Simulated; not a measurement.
## Electronic structure of SnO$_{2}$ in real space

```yaml
crystal:
  lattice:
    - [3.16997, 0.00000, 0.00000]
    - [-1.58498, 2.74527, 0.00000]
    - [0.00000, 0.00000, 10.41423]
  atoms:
    - { symbol: Sn, position: [0.00000, 0.00000, 0.50000] }
    - { symbol: Sn, position: [0.00000, 0.00000, 0.00000] }
    - { symbol: O, position: [0.66667, 0.33333, 0.40481] }
    - { symbol: O, position: [0.66667, 0.33333, 0.09519] }
    - { symbol: O, position: [0.33333, 0.66667, 0.59519] }
    - { symbol: O, position: [0.33333, 0.66667, 0.90481] }
```

Space group P6₃/mmc; a structure from a database of computed crystals, not necessarily the ambient phase.

Computed with DFT LDA, scalar-relativistic, plane waves, PAW.

The density is the valence pseudo-density of a PAW calculation; it isn't the true density close to the nuclei.

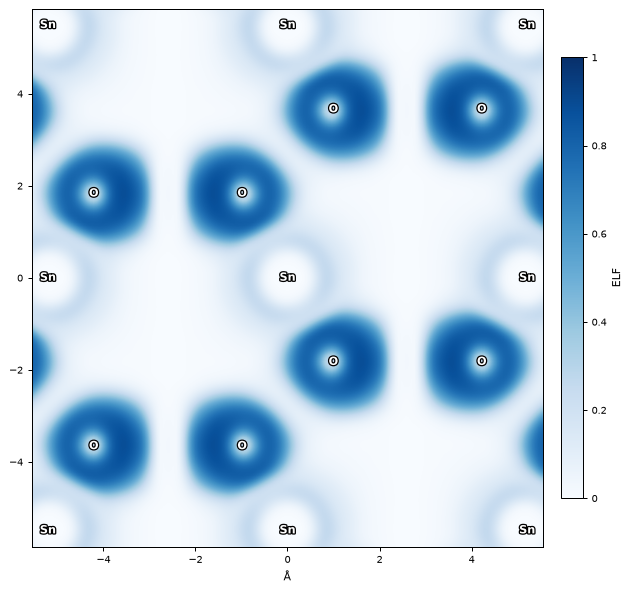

Figure 1. Electron localisation function on the (110) plane of the conventional cell.

Question: What do the fields say about this system?

Answer: The plane passes through Sn and O nuclei. Sn–O (2.08 Å): the ELF peaks at about 0.80 in the valence shell of O, 0.6 Å from its nucleus, and is about 0.25 at the midpoint: no localised pair shows between them. The ELF also peaks beside O, away from the bonds: lone-pair regions.

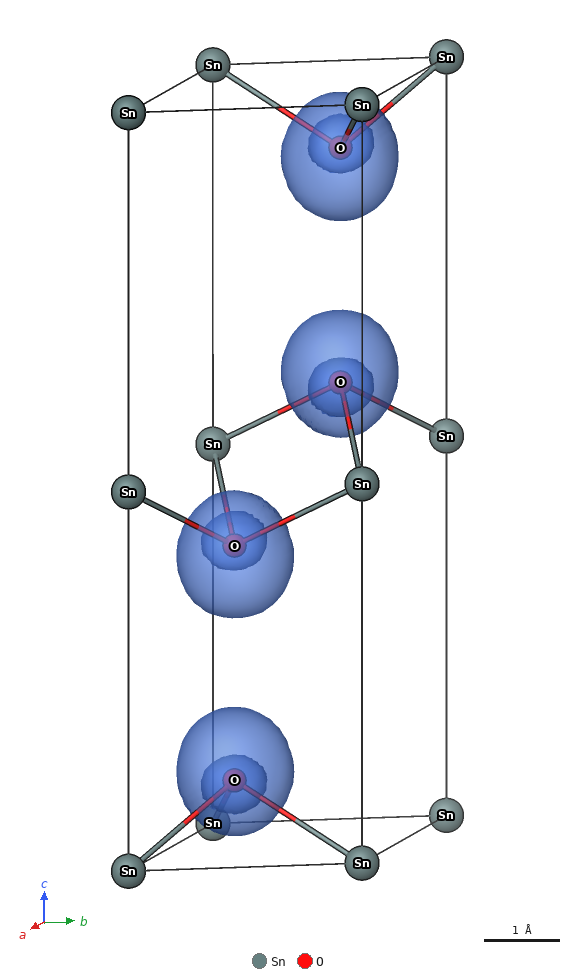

Figure 2. Isosurface of the ELF at 0.75 (blue), seen slightly off an axis. Core shells and regions of very low density are left out. Sticks mark near contacts.

Question: What do the ELF domains correspond to?

Answer: The ELF exceeds this value in four regions wrapped around O (the valence shell of each), counted in one cell of 6 atoms. Any copies at cell faces, edges or corners count once.

Question: Metal or insulator at this level of theory?

Answer: It is gapped, with a Kohn–Sham gap of 2.3 eV on the k-point mesh (the band edges may lie off the mesh, which would make the gap smaller).

A run of the LDA single point behind this (6 atoms in its input) took 7 s of wall time on one thread of Arm Neoverse V2, with a peak memory of 0.36 GiB. The command was `dft run input.yaml --threads 1 --pin off --max-ram 2560MiB --backend cpu --events-out ev --progress --plain --runs-dir out`. The host was shared, and the program was a development build.
